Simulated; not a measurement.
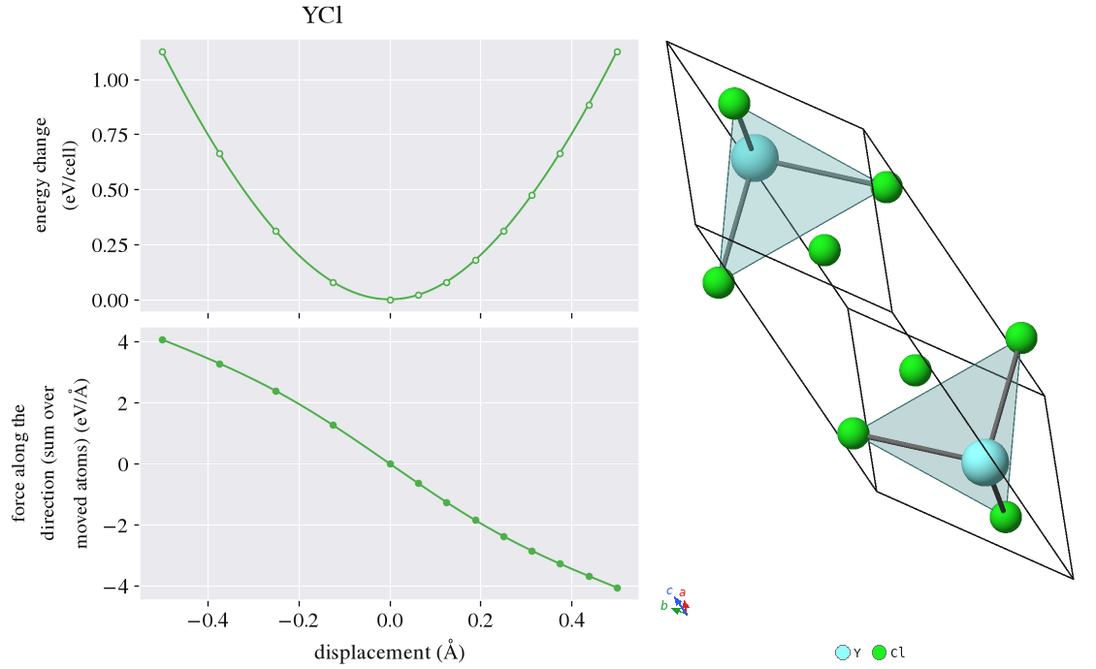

Plotted: energy change and force along the direction (sum over moved atoms) against displacement for YCl, space group R-3m (No. 166). The cell is drawn beside the plot.

Starting cell:
```
CELL_PARAMETERS angstrom
1.87615 1.08320 9.17500
-1.87615 1.08320 9.17500
0.00000 -2.16639 9.17500
ATOMIC_POSITIONS crystal
Y 0.21683 0.21683 0.21683
Y 0.78317 0.78317 0.78317
Cl 0.38830 0.38830 0.38830
Cl 0.61170 0.61170 0.61170
```

How it was computed, with an electronic-structure code: all atoms of one element of a crystal moved along a line, all else fixed, by plane-wave density functional theory with PAW datasets, free energies less that of the undisturbed cell; scalar-relativistic. Level: PBEsol, no spin polarisation.

| setting | value |
| --- | --- |
| wave cutoff | 420 eV |
| k mesh | 12×12×12 |
| occupations | Gaussian |
| smearing width | 0.15 eV |
| k shift | (0, 0, 0) (mesh steps) |
| start | as given |
| moved element | Y |
| direction | (0, 0, 1) (Cartesian unit vector) |

The points at displacement −0.375, −0.125, 0.25 and 0.5 follow from computed ones by symmetry.

> Is the starting structure at a minimum along this coordinate?

Yes: the energy rises on both sides of the starting structure, which is therefore a minimum along this path.

> Read off the course of the force along the direction (sum over moved atoms).

It falls from 4.06 eV/Å at displacement −0.5000 Å to −4.06 eV/Å at 0.5000 Å, and changes sign near 0.00 Å.

> What does the calculation give for the harmonic force constant k (E = k x²/2 near the start)?

10.3 eV/Å².

Limits of the calculation: no spin polarisation, a magnetic state may lie lower; reference crystal is not relaxed.

Run times: 8 of the runs behind this (PBEsol single point; inputs of 4 atoms) took 26 to 69 s of wall time each (median 45 s), on one thread of Arm Neoverse V1. Launch command: `dft run input.yaml --threads 1 --pin off --max-ram 2560MiB --backend cpu --events-out ev --progress --plain --runs-dir out`. The hosts were shared, so the times are rough. The program was a development build.
